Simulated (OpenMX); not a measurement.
# Energy of Be along an even scaling of the cell

System: Be (P6₃/mmc, 2 atoms in the cell).
Method: Kohn-Sham DFT of a periodic cell, PBE, OpenMX 2013 PBE set, no spin polarisation (OpenMX 3.8.5).

The 7 runs differ only in the geometry, by an even scaling of the cell at fixed fractional positions. The structure derives from an entry of the Crystallography Open Database.

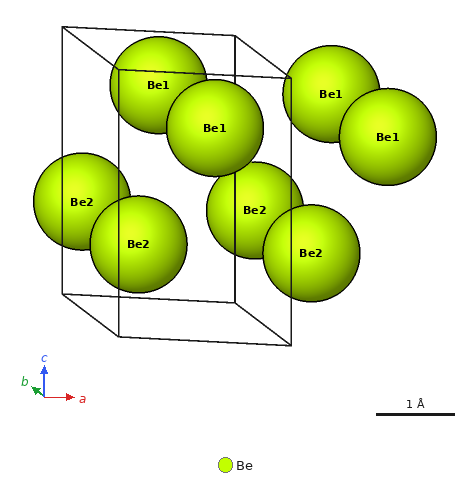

Figure 1. The structure of run 4 (spheres-only view of the cell of the calculation, repeated 2 × 2 × 1, seen slightly off an axis; atoms are numbered from 1 in the order of the input).

## Input of run 4
```
System.CurrrentDirectory             ./
System.Name                          Be
DATA.PATH                            ./DFT_DATA13
level.of.stdout                      1
level.of.fileout                     0
Species.Number                       1
<Definition.of.Atomic.Species
  Be  Be7.0-s2p2             Be_PBE13
Definition.of.Atomic.Species>

Atoms.Number                         2
Atoms.SpeciesAndCoordinates.Unit     FRAC
<Atoms.SpeciesAndCoordinates
    1  Be    0.6666666667    0.3333333333    0.7500000000   1.000  1.000
    2  Be    0.3333333333    0.6666666667    0.2500000000   1.000  1.000
Atoms.SpeciesAndCoordinates>

Atoms.UnitVectors.Unit               Ang
<Atoms.UnitVectors
     2.2853000000    0.0000000000    0.0000000000
    -1.1426500000    1.9791278553    0.0000000000
     0.0000000000    0.0000000000    3.5842000000
Atoms.UnitVectors>

scf.XcType                           GGA-PBE
scf.SpinPolarization                 off
scf.ElectronicTemperature            580.226
scf.energycutoff                     260.0
scf.maxIter                          100
scf.EigenvalueSolver                 band
scf.Kgrid                            13 13 9
scf.Mixing.Type                      rmm-diisk
scf.Init.Mixing.Weight               0.05
scf.Min.Mixing.Weight                0.001
scf.Max.Mixing.Weight                0.3
scf.Mixing.History                   25
scf.Mixing.StartPulay                8
scf.criterion                        1.0e-8
scf.stress.tensor                    on
MD.Type                              nomd
```

Command:
```bash
openmx Be.dat -nt 1 > Be.std
```

Run 3 has the same physical settings and fractional positions; its lattice vectors (Å) are:
```
   2.269962    0.000000    0.000000
  -1.134981    1.965845    0.000000
   0.000000    0.000000    3.560144
```

## Results, with one run withheld

| run | volume per atom (Å³) | free energy per atom, from the lowest run given (meV) |
| --- | --- | --- |
| 1 | 7.619 | 3.56 |
| 2 | 7.781 | 0.00 |
| 3 | 7.943 | ? |
| 4 | 8.105 | 0.79 |
| 5 | 8.268 | 4.74 |
| 6 | 8.430 | 10.86 |
| 7 | 8.592 | 18.98 |

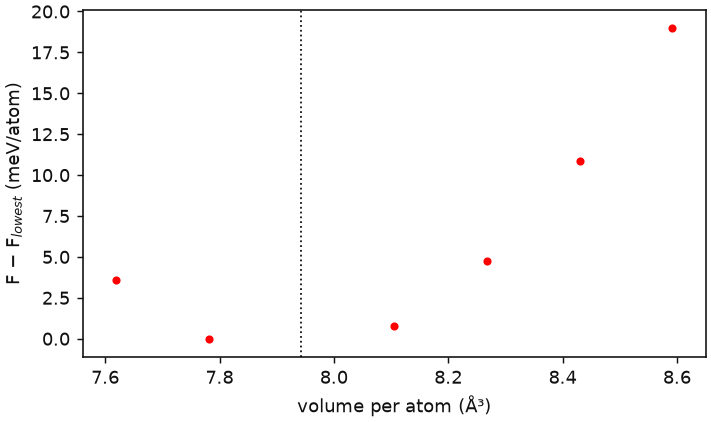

Figure 2. Free energy per atom of the runs given; the dotted line marks run 3.

What should run 3 give?

A cubic polynomial in V^(−2/3) (the Birch–Murnaghan form), fitted to the 6 runs given, misses them by at most 0.02 meV per atom. With x = V^(−2/3) − 0.24752 Å⁻², it reads F = 1.0537 − 922.48 x + 1.1082e+05 x² − 3.0796e+05 x³ (meV per atom). At run 3 it gives −0.85 meV per atom, and the run itself gives −0.85. The fit has its minimum at 7.916 Å³ per atom, where V d²F/dV² gives 122 GPa. Cell shape and fractional positions are held, so this is the stiffness under even scaling; the relaxed bulk modulus wasn't computed.

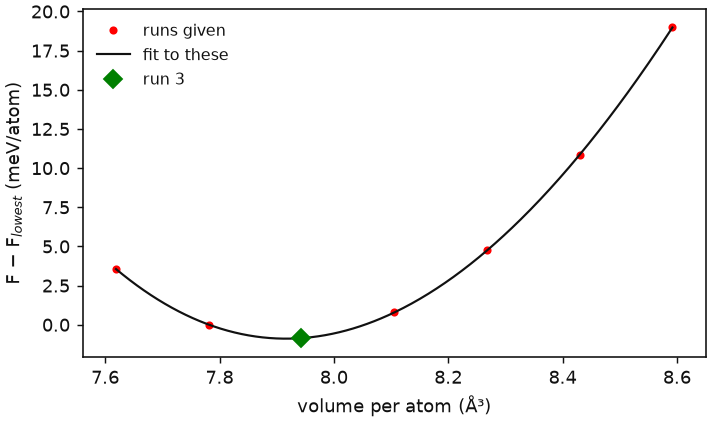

Figure 3. The fit and the withheld run.

## Some lines of the output (run 3)
```
[...]
  Cell_Volume =    107.209159067219 (Bohr^3)
        Total energy (Hartree) at MD = 1
   kloop=0
   kloop=1
   kloop=760
```

Notes: With a small basis of atomic orbitals these values can differ much from converged plane-wave results.

Time and hardware: 7 timed runs behind this (PBE single point; inputs of 2 atoms) took 39 to 50 s of wall time each (median 42 s), on one thread of Arm Neoverse V1. The hosts were shared, so the times are rough.
